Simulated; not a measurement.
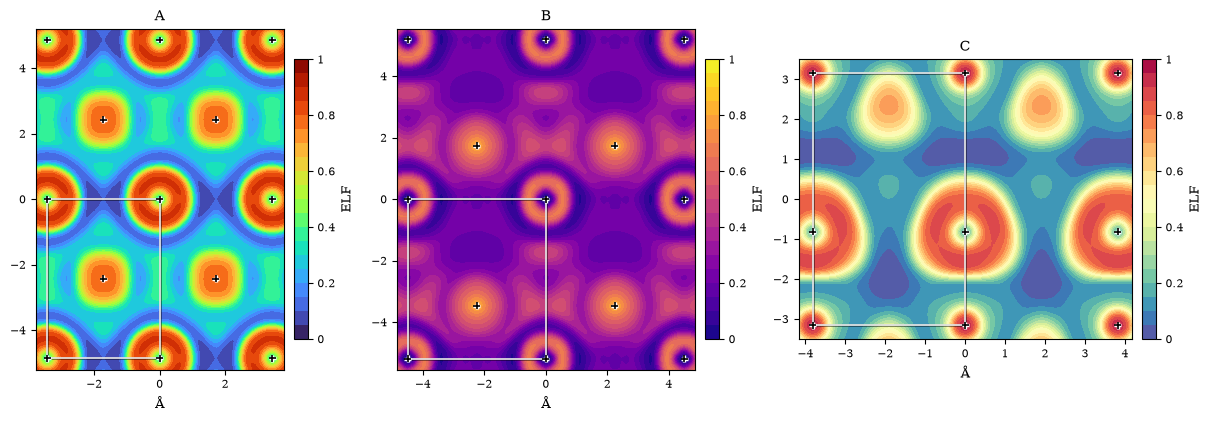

The electron localisation function of 3 systems, each on a plane through atoms (crosses mark nuclei in the plane).

The calculation used DFT PBE, scalar-relativistic, plane waves, PAW.

System 1: YRh, the (011̄) plane of the conventional cell. Space group Pm-3m; computed without spin polarisation.

```xyz
2
Lattice="3.4339 0.0000 0.0000 0.0000 3.4339 0.0000 0.0000 0.0000 3.4339" Properties=species:S:1:pos:R:3 pbc="T T T"
Y     1.7170    1.7170    1.7170
Rh    0.0000    0.0000    0.0000
```

System 2: TiAu, the (110) plane of the conventional cell. Space group P-6m2; a cell that goes back to a database of computed crystals (as listed there, or changed since), not necessarily the ambient phase; computed without spin polarisation.

System 3: CuCl, the (010) plane of the conventional cell. Space group P6₃mc; computed without spin polarisation.

```cif
data_structure
_symmetry_space_group_name_H-M 'P 1'
_symmetry_Int_Tables_number 1
_cell_length_a 3.8208
_cell_length_b 3.8208
_cell_length_c 6.3127
_cell_angle_alpha 90.000
_cell_angle_beta 90.000
_cell_angle_gamma 120.000
_cell_volume 79.81
loop_
_atom_site_label
_atom_site_type_symbol
_atom_site_fract_x
_atom_site_fract_y
_atom_site_fract_z
_atom_site_occupancy
Cu1 Cu 0.33333 0.66667 0.00759 1
Cu2 Cu 0.66667 0.33333 0.50759 1
Cl1 Cl 0.33333 0.66667 0.37741 1
Cl2 Cl 0.66667 0.33333 0.87741 1
```

**Match each panel to its system.**

Panel A is system 1, YRh: the plane holds Y and Rh. Y–Rh (2.97 Å): the ELF is about 0.20 at the midpoint (no shared electron pair shows on this line). Panel B is system 2, TiAu: the plane holds Ti and Au. Ti–Au (2.84 Å): the ELF is about 0.35 at the midpoint. Panel C is system 3, CuCl: the plane holds Cu and Cl. Cu–Cl (2.33 Å): the ELF peaks at about 0.90 in the valence shell of Cl, 0.8 Å from its nucleus, and is about 0.35 at the midpoint.

Time and hardware: 3 timed runs behind this (PBE cell relaxation; inputs of 2 to 4 atoms) took 4.7 s to 2.1 min of wall time each, on 1 to 4 threads of Arm Neoverse V1 or Intel Xeon Platinum 8488C (Sapphire Rapids). Launch command of the longest: `dft run input.yaml --threads 1 --pin off --max-ram 2560MiB --backend cpu --events-out ev --progress --plain --runs-dir out`. The hosts were shared, and the program was a development build.
